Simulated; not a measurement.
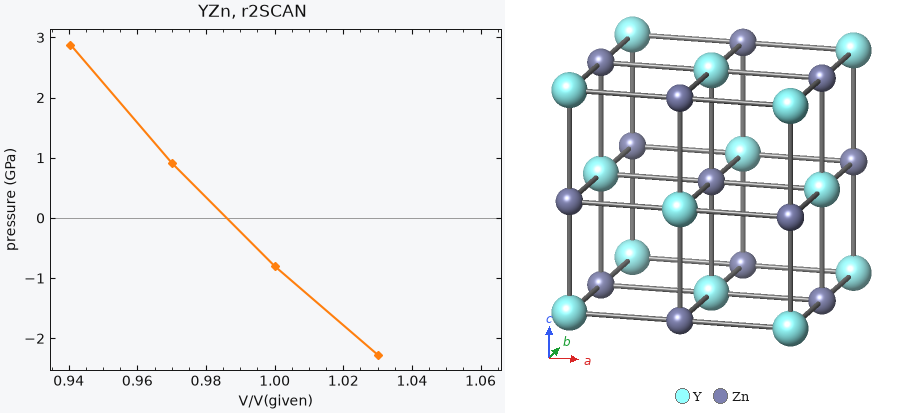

The picture above shows the pressure against V/V(given) for YZn, space group Fm-3m (No. 225). The conventional cell is drawn beside the plot.

Cell as given: a = 4.190 Å, b = 4.190 Å, c = 4.190 Å, α = 60.00°, β = 60.00°, γ = 60.00°; 2 atoms.

Computed with an electronic-structure code: periodic Kohn-Sham DFT of a crystal at fixed atoms, scaled to the stated factor times the given cell; pressure positive in compression. Level: r2SCAN.

- method: all-electron LAPW
- relativity: scalar
- k mesh: 11×11×11
- occupations: Fermi–Dirac
- smearing width: 0.05 eV
- basis error target: 0.5 (meV/atom)
- nucleus: Gaussian

V(given) is 26.01 Å³/atom.

The point at V/V(given) 1.060 is left out of the plot. What does the calculation give there?

```tsv
V/V(given)	pressure (GPa)
1.060	-3.536
```

Time and hardware: 5 timed runs behind this (inputs of 2 atoms) took 11 to 17 s of wall time each (median 12 s), on one thread (processor not recorded). The program was a development build.
